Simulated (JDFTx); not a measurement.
**Energy of Li along an even scaling of the cell**

System: Li (1 atom in the cell).
Method: Kohn-Sham DFT of a periodic cell, LDA, PseudoDojo-SR-LDA-0.4.1-standard, no spin polarisation (JDFTx 1.7.0 (patched build)).

The 7 runs differ only in the geometry, by an even scaling of the cell at fixed fractional positions. The structure derives from an entry of the Crystallography Open Database.

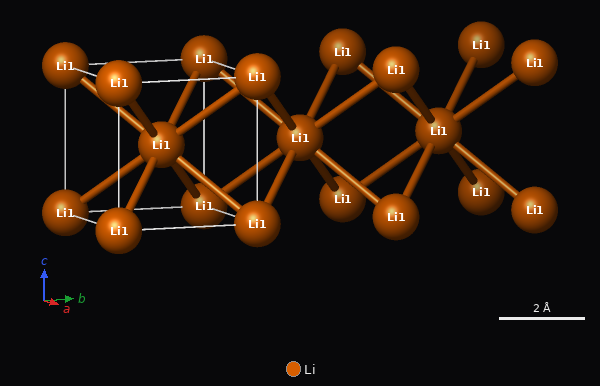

Figure 1. The structure of run 4 (ball-and-stick view of the cell 2 times as large as that of the calculation, set on its symmetry axes, repeated 1 × 3 × 1, seen slightly off an axis; atoms are numbered from 1 in the order of the input).

### Input of run 4
```
lattice \
   -3.3158079446     3.3158079446     3.3158079446 \
    3.3158079446    -3.3158079446     3.3158079446 \
    3.3158079446     3.3158079446    -3.3158079446
coords-type Lattice
ion Li     0.0000000000     0.0000000000     0.0000000000 1

ion-species pseudo/Li.upf
elec-cutoff 37
elec-ex-corr lda-PW
kpoint-folding 11 11 11
elec-smearing Fermi 0.0018374661
elec-n-bands 6
electronic-SCF nIterations 100 energyDiffThreshold 1e-09
electronic-minimize nIterations 30 energyDiffThreshold 1e-7
forces-output-coords Cartesian

dump-name run.$VAR
dump End Ecomponents EigStats BandEigs Kpoints Forces Stress ElecDensity Dtot KEdensity
```

Command:
```bash
jdftx -c 1 -i Li.in -o Li.out
```

Lattice vectors (Å) and fractional positions of run 4:
```
  -1.754650    1.754650    1.754650
   1.754650   -1.754650    1.754650
   1.754650    1.754650   -1.754650
Li  0.000000  0.000000  0.000000
```

Run 5 differs from it as follows:
```diff
-   -3.3158079446     3.3158079446     3.3158079446 \
-    3.3158079446    -3.3158079446     3.3158079446 \
-    3.3158079446     3.3158079446    -3.3158079446
+   -3.3377675775     3.3377675775     3.3377675775 \
+    3.3377675775    -3.3377675775     3.3377675775 \
+    3.3377675775     3.3377675775    -3.3377675775
```

### Results, with one run withheld

```csv
run,volume per atom (Å³),"free energy per atom, from the lowest run given (meV)",pressure (GPa)
1,20.312,0.00,−0.92
2,20.744,2.75,−1.16
3,21.177,6.12,−1.38
4,21.609,10.06,−1.58
5,22.041,?,?
6,22.473,19.45,−1.93
7,22.905,24.80,−2.08
```

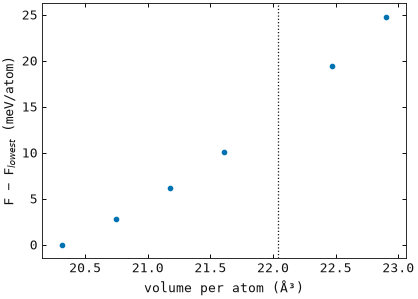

Figure 2. Free energy per atom of the runs given; the dotted line marks run 5.

Estimate the energy of run 5 from the others.

A cubic polynomial in V^(−2/3) (the Birch–Murnaghan form), fitted to the 6 runs given, misses them by under 0.01 meV per atom. With x = V^(−2/3) − 0.12931 Å⁻², it reads F = 9.0704 − 2356.8 x + 1.1099e+05 x² − 2.9904e+05 x³ (meV per atom). At run 5 it gives 14.52 meV per atom, and the run itself gives 14.52. The slope of the fit gives a pressure −dF/dV of −1.74 GPa there, and the run prints −1.76 GPa. The fit has no minimum inside this range.

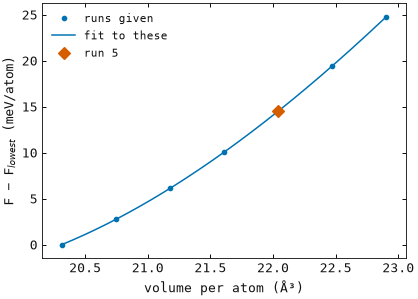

Figure 3. The fit and the withheld run.

### Some lines of the output (run 5)
```
[...]
unit cell volume = 148.74
     Etot =       -7.1153590404288041
        F =       -7.1154980173096085
	HOMO-LUMO gap: +0.006000
	Optical gap  : +0.121832 at state 5 ( [ +0.000000 +0.000000 +0.454545 ] spin 0 )
```

Cost: 6 timed runs behind this (LDA equation of state) took 8.2 to 16 s of wall time each (median 8.4 s), on one thread of Arm Neoverse V1. The hosts were shared with other jobs.
